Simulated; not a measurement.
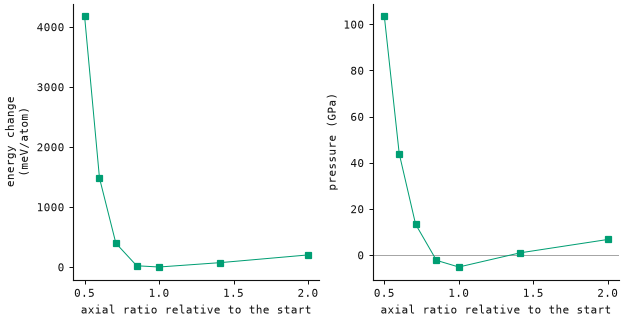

Plotted: energy change and pressure against relative axial ratio for Zn, space group Im-3m (No. 229).

Cell as given: a = 2.718 Å, b = 2.718 Å, c = 2.718 Å, α = 109.47°, β = 109.47°, γ = 109.47°; 1 atom.

Method: deformation of a crystal at fixed volume, lengths along the axis scaled against those across it, fractional coordinates fixed, by plane-wave density functional theory with PAW datasets, free energies less that of the undisturbed cell, pressure positive in compression; scalar-relativistic. Level: PBEsol, no spin polarisation.

- wave cutoff: 420 eV
- k mesh: 24×24×24
- occupations: Gaussian
- smearing width: 0.15 eV
- k shift: (0, 0, 0) (mesh steps)
- start: as given
- path: trigonal
- axis direction: (0.5774, 0.5774, 0.5774) (Cartesian unit vector)

Tabulate the plotted points.

```tsv
axial ratio relative to the start	energy change (meV/atom)	pressure (GPa)
0.50	4179	104
0.60	1482	44
0.71	396	13
0.85	21	-2
1.00	0	-5
1.41	73	1
2.00	201	7
```

Keep in mind: reference crystal is not relaxed.

Cost: 7 of the runs behind this (PBEsol single point) took 2.4 to 9.2 s of wall time each (median 8.1 s), on one thread (processor not recorded). The program was a development build.
